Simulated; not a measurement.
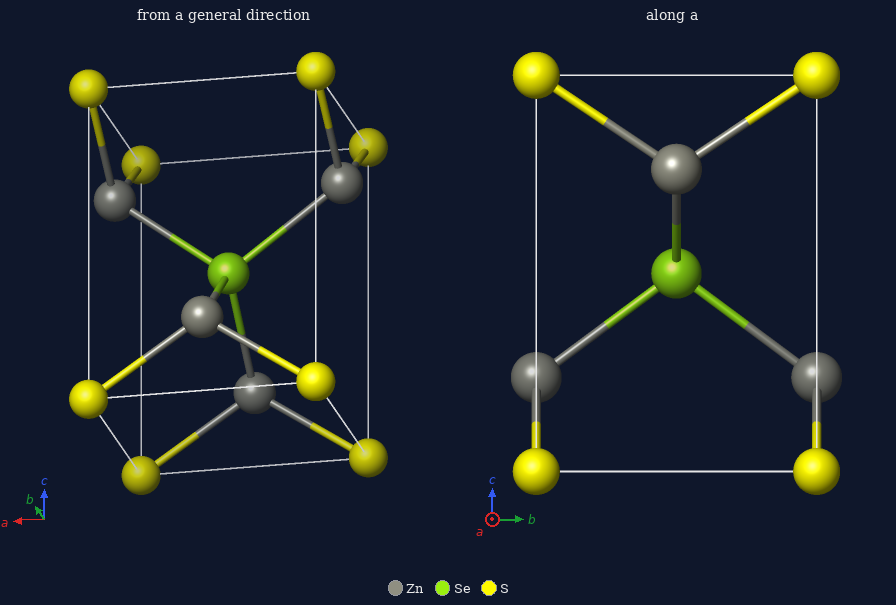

We look at a ball-and-stick model of the crystal from a general direction and along the a axis. The box is the conventional unit cell; atoms on or close to its faces, edges and corners are drawn wherever they repeat.

Bonding distances used: S–Zn up to 2.95 Å, Se–Zn up to 3.07 Å (cut-off distances).

What ratio of elements does the structure have?

Answer. Zn2SeS. The cell holds 2 Zn, 1 Se, 1 S, counting shared atoms by their share.

What are the crystal system and the lattice centring?

Answer. Primitive tetragonal.

Which space group does it belong to?

Answer. P-4m2 (No. 115), with Zn on 2g, Se on 1c and S on 1a.

What extended units do the bonds make?

Answer. The bonds build a three-dimensional framework.

Origin of the cell: a structure listed in the Materials Project. Earlier steps of the study may have refined or changed the cell and positions. It went into a calculation with the program.

Cost: the run behind this (4 atoms in its input) needed 2.2 min of wall time on 2 threads of Intel Xeon Platinum 8488C (Sapphire Rapids), with a peak memory of 0.87 GiB. The host was shared, so the time is rough. The program was a development build.
